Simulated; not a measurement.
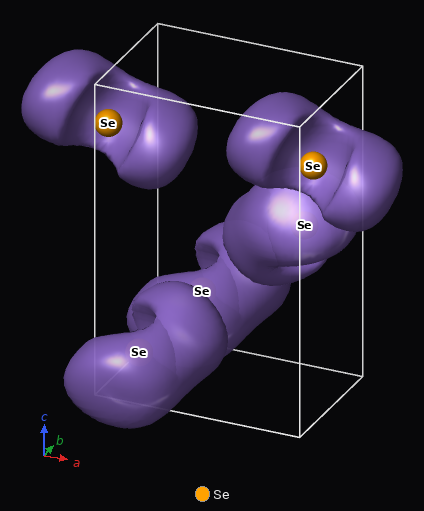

The picture shows: Se. Isosurface of the electron localisation function at 0.75 (purple), seen slightly off an axis. Only the valence region is drawn (cores and ρ < 0.01 e/Å³ removed).

Space group P3₂21; not relaxed (largest force 0.6 eV/Å); computed pressure about 3 GPa in this cell.

Theory: Kohn-Sham DFT of a periodic cell, r2SCANh with D4, built-in PAW.

In a PAW calculation such maps are meaningful between the atoms, not at the nuclei.

Where are the electrons localised?

Answer. The surface consists of three regions wrapped around Se (the valence shell of each), counted in one cell of 3 atoms. Any copies at cell faces, edges or corners count once. Along the contacts the grid gives the following. Se–Se (2.32 Å): the ELF peaks at about 0.75 between the atoms.

Does the calculation give a band gap?

Answer. It is gapped, with a Kohn–Sham gap of 2.0 eV at the computed k-points, an upper bound to the gap of this method.

Cost: the r2SCANh+D4 single point behind this (3 atoms in its input) took 38 s on 2 threads of Intel Xeon Platinum 8488C (Sapphire Rapids), with a peak memory of 1.9 GiB. The host was shared, so the time is rough. The program was a development build.
